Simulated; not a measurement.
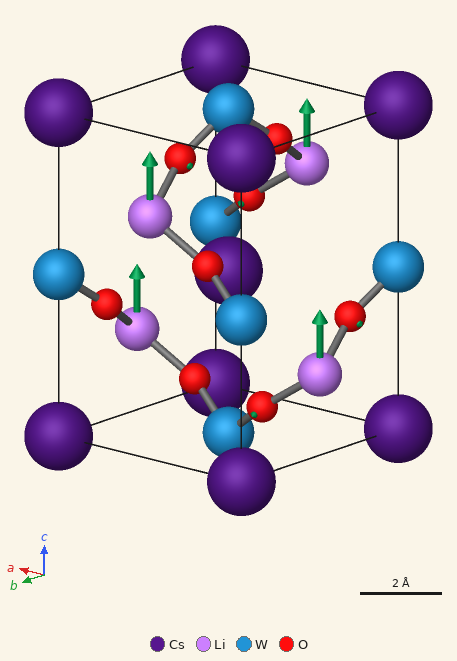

One vibrational mode of crystalline CsLiWO4 at the zone centre. The green arrows give the relative displacements of the atoms. Style: ball-and-stick. Shown: the conventional cell (2 times the calculation's cell), from a free direction. Lengths and directions refer to the drawn axes. Only the shorter bonds are drawn.

Computed with DFT PBE, scalar-relativistic, plane waves, PAW. Settings: plane-wave cutoff 420 eV; k-point mesh 6 × 6 × 6; occupations gaussian; smearing width 0.05 eV; no spin polarisation.

Frequencies are those without the non-analytic (LO–TO) term.

Give the symmetry, activity and frequency of this mode.

Answer. This is the B mode at 12.2 THz, optical level 9 of 13, counted from below, infrared- and Raman-active by symmetry. The Cs atoms stay at rest; the W atoms hardly move; the kinetic energy is shared as Li 91 %, O 8 %, W 1 %.

The PBE phonon run behind this took 8.1 min of wall time on 2 threads of Arm Neoverse N1, with a peak memory of 0.73 GiB. The host was shared with other jobs. The program was a development build.
